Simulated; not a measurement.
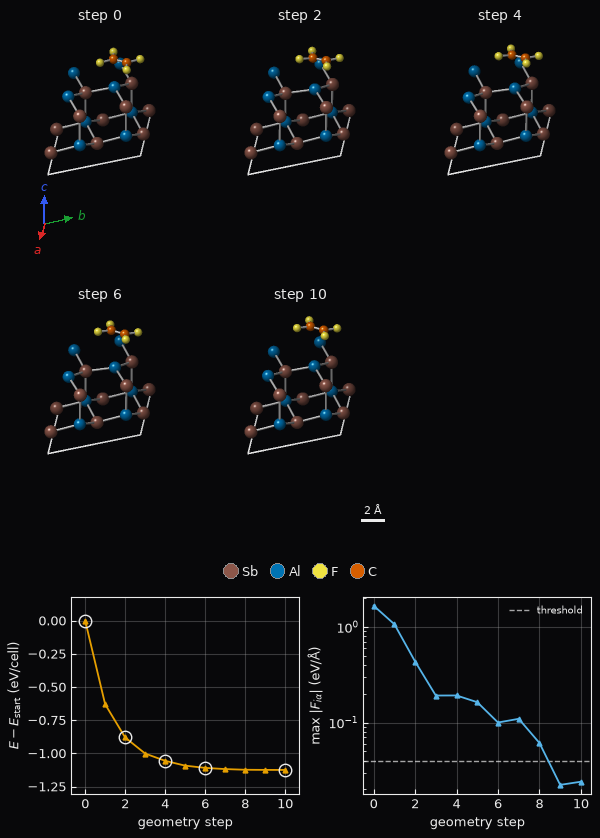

Frames of a constrained relaxation of a slab of composition Al$_{4}$Sb$_{4}$CF$_{2}$ (cut from the F-43m phase), marked on the history of the run. A ball-and-stick model of the cell of the calculation, outlined in the plane, without the vacuum (origin shifted), seen from a free direction.

Case: 1 C2F4 a cell, flat, over a bridge Al-Sb site. The slab is the (1 1 1) face of AlSb with C2F4 on it. 8 atoms are held fixed.

Computed with DFT PBE, scalar-relativistic, plane waves, PAW.

Input file:
```yaml
crystal:
  lattice:
    - [8.8027545633, 0.0, 0.0]
    - [-4.4013772816, 7.6234090751, 0.0]
    - [0.0, 0.0, 22.4921368773]
  atoms:
    - { symbol: Sb, position: [0.1666666667, 0.8333333333, 0.3556798557] }
    - { symbol: Sb, position: [0.1666666667, 0.3333333333, 0.3556798557] }
    - { symbol: Sb, position: [0.6666666667, 0.8333333333, 0.3556798557] }
    - { symbol: Sb, position: [0.6666666667, 0.3333333333, 0.3556798557] }
    - { symbol: Al, position: [0.3333333333, 0.1666666667, 0.3956239206] }
    - { symbol: Al, position: [0.3333333333, 0.6666666667, 0.3956239206] }
    - { symbol: Al, position: [0.8333333333, 0.1666666667, 0.3956239206] }
    - { symbol: Al, position: [0.8333333333, 0.6666666667, 0.3956239206] }
    - { symbol: Sb, position: [0.3333333333, 0.6666666667, 0.5237018074] }
    - { symbol: Sb, position: [0.3333333333, 0.1666666667, 0.5237018074] }
    - { symbol: Sb, position: [0.8333333333, 0.6666666667, 0.5237018074] }
    - { symbol: Sb, position: [0.8333333333, 0.1666666667, 0.5237018074] }
    - { symbol: Al, position: [0.5, 0.0, 0.554947593] }
    - { symbol: Al, position: [0.5, 0.5, 0.554947593] }
    - { symbol: Al, position: [0.0, 0.0, 0.554947593] }
    - { symbol: Al, position: [0.0, 0.5, 0.554947593] }
    - { symbol: F, position: [0.4166666667, 0.3333333333, 0.6589839508] }
    - { symbol: C, position: [0.3974842582, 0.4771946018, 0.6589839508] }
    - { symbol: F, position: [0.2338250443, 0.4564759101, 0.6589839508] }
    - { symbol: C, position: [0.5381904058, 0.6374774967, 0.6589839508] }
    - { symbol: F, position: [0.5190079974, 0.7813387652, 0.6589839508] }
    - { symbol: F, position: [0.7018496197, 0.6581961883, 0.6589839508] }
basis:
  ecutwfc: 420
kpoints:
  mp_grid: { grid: [2, 2, 1] }
hamiltonian:
  xc: pbe
scf:
  occupations: { method: gaussian, width: 0.05 }
output:
  forces: true
  eigenvalues: true
  write_density: true
  write_potential: true
  elf: true
  volumetric_format: npy
relax:
  adjacent_minimum: "off"
  f_tol: 0.04
  max_steps: 100
  constraints: [{ sites: [0, 1, 2, 3, 4, 5, 6, 7] }]
efield:
  axis: 3
  dipole_correction: true
  ramp_width: 0.04
```

Launched with:
```bash
dft run input.yaml --threads 4 --pin off --max-ram 10240MiB --backend cpu --events-out ev --progress --plain --runs-dir out
```

Describe the path.

Over 10 geometry steps the energy falls by 1.125 eV per cell of the calculation. The largest force component goes from 1.7 to 0.024 eV/Å. The largest move is that of F17, 1.47 Å at 12° to the normal (+c side). Largest moves by element: F 1.47 Å, C 1.33 Å, Al 0.05 Å, Sb 0.04 Å. The lattice vectors keep their values. Some distances before and after: C20–F22 1.359 → 1.325 Å, C18–F19 1.359 → 1.325 Å, Al6–Sb9 2.881 → 2.871 Å. Among the angles between lasting bonds that change: F17–C18–F19 119.5° → 113.4°, F17–C18–C20 120.2° → 123.2°. From step 0 to 2: F atoms move most (0.38 Å), energy −0.880 eV per cell of the calculation. From step 2 to 4: C18 moves most (0.36 Å), energy −0.176 eV per cell of the calculation. From step 4 to 6: C18 moves most (0.39 Å), energy −53.3 meV per cell of the calculation. From step 6 to 10: F atoms move most (0.44 Å), energy −15.5 meV per cell of the calculation.

| step | E − E(0), meV/atom | largest force component, eV/Å |
| --- | --- | --- |
| 0 | 0.00 | 1.6698 |
| 1 | -28.66 | 1.0692 |
| 2 | -40.02 | 0.4356 |
| 3 | -45.52 | 0.1920 |
| 4 | -48.01 | 0.1924 |
| 5 | -49.66 | 0.1635 |
| 6 | -50.43 | 0.1003 |
| 7 | -50.84 | 0.1096 |
| 8 | -51.07 | 0.0613 |
| 9 | -51.12 | 0.0223 |
| 10 | -51.13 | 0.0241 |

Cost: the PBE relaxation behind this (22 atoms in its input) took 3.2 min (wall time) on 4 threads of Arm Neoverse V2, with a peak memory of 3.5 GiB. The host was shared, so the time is rough. The program was a development build.
